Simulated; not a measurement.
Here is a crystal structure:

```xyz
8
Lattice="4.3797 0.0000 0.0000 0.0000 4.3797 0.0000 0.0000 0.0000 4.3797" Properties=species:S:1:pos:R:3 pbc="T T T"
Si    0.0000    0.0000    0.0000
C     1.0949    1.0949    1.0949
Si    0.0000    2.1899    2.1899
C     1.0949    3.2848    3.2848
Si    2.1899    0.0000    2.1899
C     3.2848    1.0949    3.2848
Si    2.1899    2.1899    0.0000
C     3.2848    3.2848    1.0949
```

**What crystal do these data define?**

The stoichiometry is SiC. It is face-centred cubic, space group F-43m (No. 216). Structure type: zinc blende (sphalerite type). Cell content 4 Si, 4 C; Z = 4. The neighbours of Si are four C in a tetrahedral arrangement at 1.90 Å. The neighbours of C are four Si in a tetrahedral arrangement at 1.90 Å. The bonds build a three-dimensional framework.

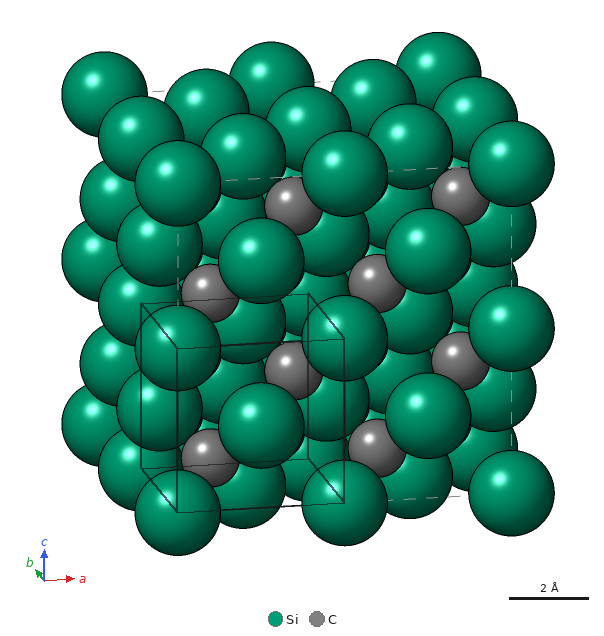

Space-filling drawing of the structure, looking slightly off an axis. One conventional unit cell is drawn solid; the view covers 2×2×2 cells. Colours: silicon teal, carbon grey.

Provenance: a structure based on an entry of the Crystallography Open Database. A relaxation with DFT PBE, scalar-relativistic, plane waves, PAW gave the geometry drawn.

Run time: a run of the PBE cell relaxation behind this (2 atoms in its input) took 3.7 s (wall time) on 4 threads of Arm Neoverse V1, with a peak memory of 0.3 GiB. The command was `dft run input.yaml --threads 4 --pin off --max-ram 9216MiB --backend cpu --events-out ev --progress --plain --runs-dir out`. The host was shared, and the program was a development build.
